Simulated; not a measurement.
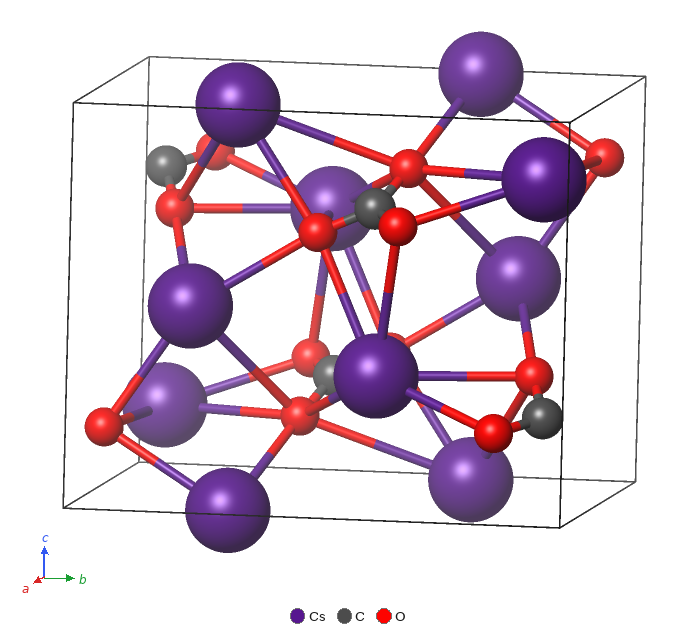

Crystal structure, ball-and-stick style, seen slightly off an axis. The wireframe shows the conventional unit cell.

Connected in the drawing: C–O up to 1.65 Å, Cs–O up to 3.81 Å (cut-off distances).

The composition is Cs2CO3.

How many neighbours does C have, and of what kind?

Each C has three O in a trigonal planar arrangement.

How many neighbours does O have, and of what kind?

Each O has five Cs and one C.

What kind of network do the bonds form?

With all bonds counted the structure is a three-dimensional framework. Leaving out the bonds to Cs, what remains is separate CO3 groups.

The starting point was a structure as deposited in the Crystallography Open Database. The atoms were relaxed in a fixed cell with DFT, PBE, plane-wave PAW, scalar-relativistic.

Time and hardware: the run behind this (24 atoms in its input) needed 13 min of wall time on one thread of Arm Neoverse V2. The host was shared, and the program was a development build.
